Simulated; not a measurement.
Start from this file.

```cif
data_structure
_symmetry_space_group_name_H-M 'P 1'
_symmetry_Int_Tables_number 1
_cell_length_a 3.2873
_cell_length_b 3.2873
_cell_length_c 16.4953
_cell_angle_alpha 90.000
_cell_angle_beta 90.000
_cell_angle_gamma 120.000
_cell_volume 154.38
loop_
_atom_site_label
_atom_site_type_symbol
_atom_site_fract_x
_atom_site_fract_y
_atom_site_fract_z
_atom_site_occupancy
W1 W 0.33333 0.66667 0.50000 1
S1 S 0.66667 0.33333 0.40796 1
S2 S 0.66667 0.33333 0.59204 1
```

Question: Summarise the structure in words.

Answer: The structure is one of WS2. Counting shared atoms by their share gives 1 W, 2 S, or 3 atoms. The polyhedra are WS6 trigonal prisms; they share edges. Around each W lie six S in a trigonal prismatic arrangement at 2.43 Å. Each S atom is coordinated by three W in a trigonal pyramidal arrangement at 2.43 Å. Some metal-metal contacts may not be counted. The contacts within bonding distance build WS2 layers parallel to (001).

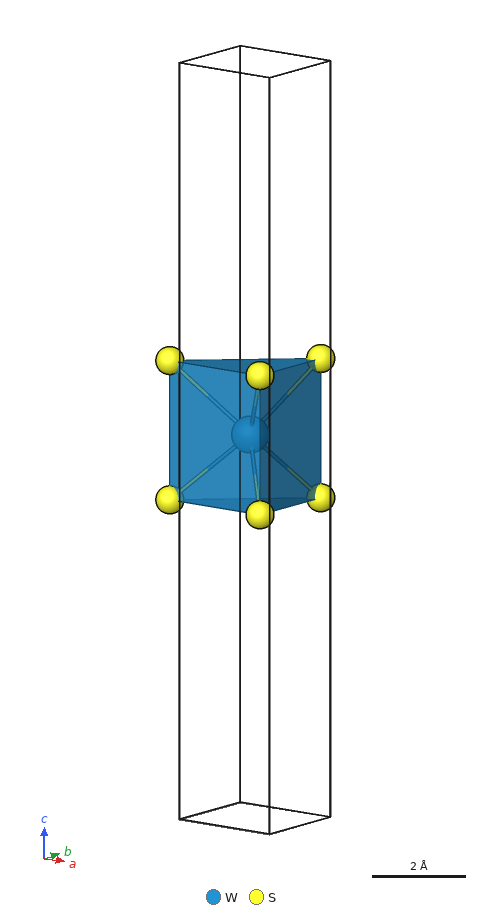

This polyhedral model is shown slightly off an axis. The wireframe shows the simulation cell. A few atoms beyond the faces are included. Colours: tungsten blue, sulfur yellow.

The cell started as a structure listed in the Materials Project. It was relaxed with the program, DFT PBEsol, scalar-relativistic, plane waves, PAW under a constraint or pressure on the cell, so some stress remains.

The PBEsol cell relaxation behind this (3 atoms in its input) took 33 s (wall time) on one thread of Intel Xeon Platinum 8488C (Sapphire Rapids), with a peak memory of 0.48 GiB. The command was `dft run input.yaml --threads 1 --pin off --max-ram 2560MiB --backend cpu --events-out ev --progress --plain --runs-dir out`. The host was shared with other jobs. The program was a development build.
